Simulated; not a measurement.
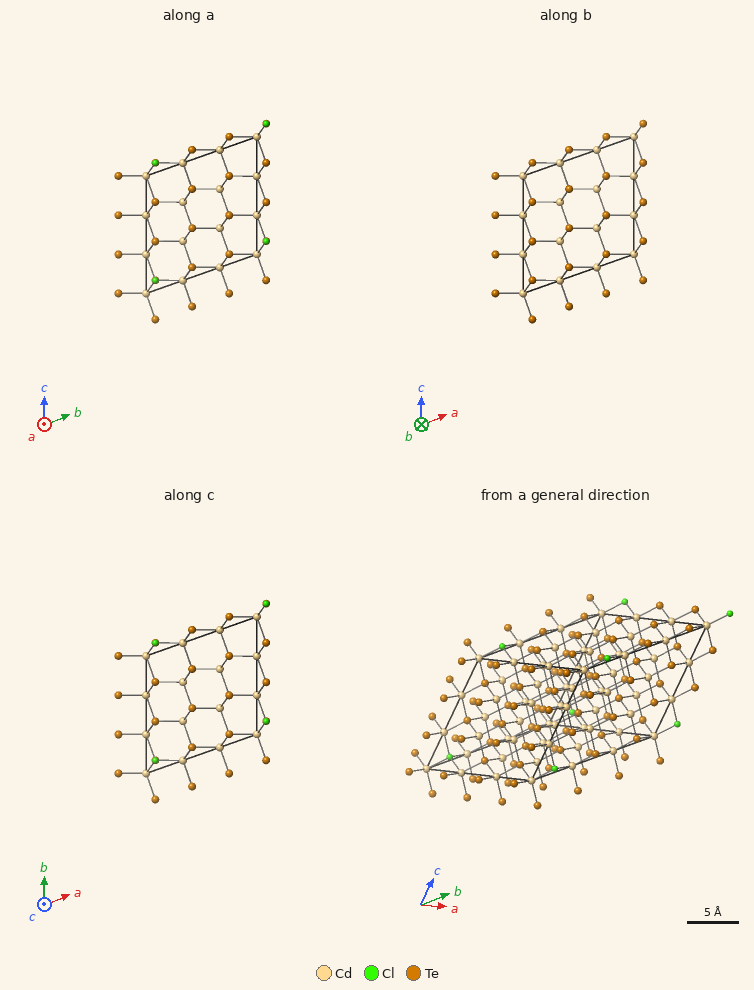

We look at a ball-and-stick model of the crystal along the a axis, along the b axis, along the c axis and from a general direction. The frame is the simulation cell; atoms at its boundary are shown with their periodic copies. A few atoms beyond the faces are included.

Cell constants: a = 13.322 Å, b = 13.322 Å, c = 13.322 Å, α = 60.00°, β = 60.00°, γ = 60.00°.

The composition is Cd27Te26Cl.

Question: Which of the Bravais lattices applies?

Answer: Face-centred cubic.

Question: Describe the coordination of Te.

Answer: Four Cd in a tetrahedral arrangement at about 2.7 Å.

Question: What is the coordination of Cl?

Answer: Each Cl has four Cd in a tetrahedral arrangement at about 2.7 Å.

Question: Describe the bonded network.

Answer: The bonds build a three-dimensional framework.

Provenance: a structure as deposited in the Crystallography Open Database, repeated into a supercell with a point defect put in. The atoms were relaxed in a fixed cell with the program, DFT, PBE, plane-wave PAW, scalar-relativistic, frozen cores.

At this level of theory the cell isn't at rest (compressed, at 8 GPa), so its distances can differ from those at equilibrium, the more so the softer the solid.

Timing: the run behind this (54 atoms in its input) took 1.8 min (wall time) on 4 threads of Intel Xeon 6975P-C (Granite Rapids), with a peak memory of 5.8 GiB. The command was `dft run input.yaml --threads 4 --pin off --max-ram 8192MiB --backend cpu --events-out ev --progress --plain --runs-dir out`. The host was shared, so the time is rough. The program was a development build.
